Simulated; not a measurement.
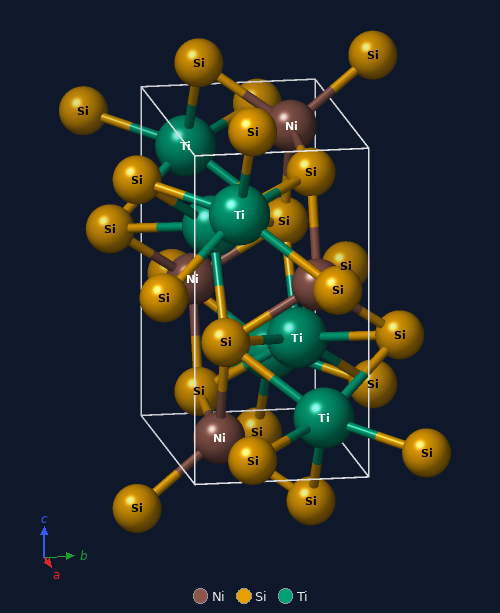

The structure above is drawn in ball-and-stick style and viewed slightly off an axis. One conventional unit cell is outlined, and atoms on its boundary appear in each equivalent place. Some atoms of the next cells are drawn as well.

What is this?

- It has the composition TiSiNi.
- Space group: Pnma (No. 62). Lattice: primitive orthorhombic.
- Content of the cell: 4 Ti, 4 Si, 4 Ni (Z = 4).
- The coordination shell of Ni holds four Si in a distorted tetrahedral arrangement. Si is coordinated by five Ti and four Ni. Ti is coordinated by five Si. Some metal-metal contacts may not be counted.
- The bonds build a three-dimensional framework.

The initial geometry was a structure as deposited in the Crystallography Open Database. Earlier steps of the study may have refined or changed the cell and positions. It was set up as input for a calculation with the program.

Cost: the run behind this (12 atoms in its input) was stopped at its time limit after 12 min of wall time on 2 threads (processor not recorded). The program was a development build.
